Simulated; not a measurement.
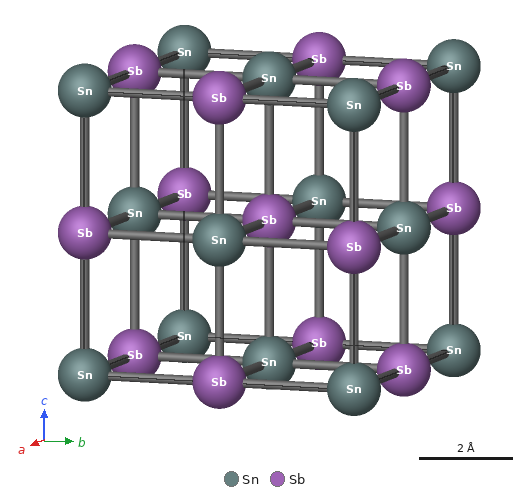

Crystal structure, ball-and-stick style, seen slightly off an axis. The lines enclose the conventional unit cell; boundary atoms appear with their images. Cell: a = 6.19 Å, b = 6.19 Å, c = 6.19 Å, α = 90.00°, β = 90.00°, γ = 90.00°.

The initial geometry was a structure as deposited in the Crystallography Open Database. Earlier steps of the study may have refined or changed the cell and positions. A calculation with the program used it as input.

**State composition, symmetry and coordination.**

The structure is one of SnSb. The lattice is face-centred cubic and the space group Fm-3m (No. 225). In terms of structure types, this is rock salt (NaCl type). Cell content 4 Sn, 4 Sb; Z = 4. Each Sn is bonded to six Sb in an octahedral arrangement at about 3.1 Å. Sb bonds to six Sn in an octahedral arrangement at about 3.1 Å. The bonds build a three-dimensional framework.

Results below were computed with an electronic-structure code, DFT PBE, scalar-relativistic, plane waves, PAW; the settings were 420 eV cutoff, k-points about 0.15 Å⁻¹ apart, Gaussian smearing of 0.1 eV, no spin polarisation.

**How large a gap does the method give, if there is one?**

No gap: in this calculation bands cross the Fermi level.

**Give the Bader charge of each element.**

Sn +0.33 e; Sb -0.33 e.

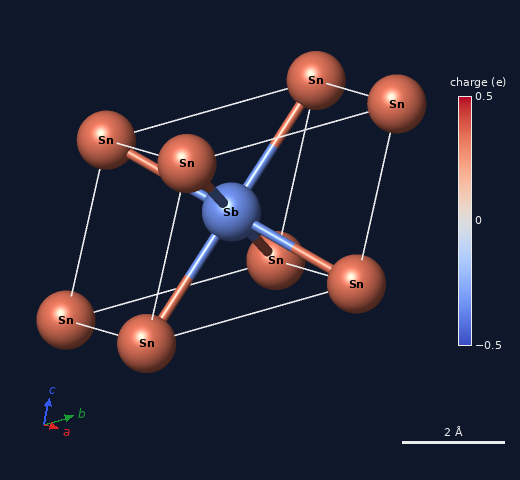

The atoms coloured by those charges. The run's cell of 2 atoms is drawn, so axes and origin can differ from the first picture.

**Do the forces and the stress vanish for this geometry?**

Yes. All forces vanish to within 0.01 eV/Å. The pressure is 0.0 GPa, close to zero.

Timing: the PBE single point behind this (2 atoms in its input) took 21 s of wall time on one thread of Intel Xeon Platinum 8375C (Ice Lake). The command was `dft run input.yaml --threads 1 --pin off --max-ram 2560MiB --backend cpu --events-out ev --progress --plain --runs-dir out`. The host was shared, and the program was a development build.
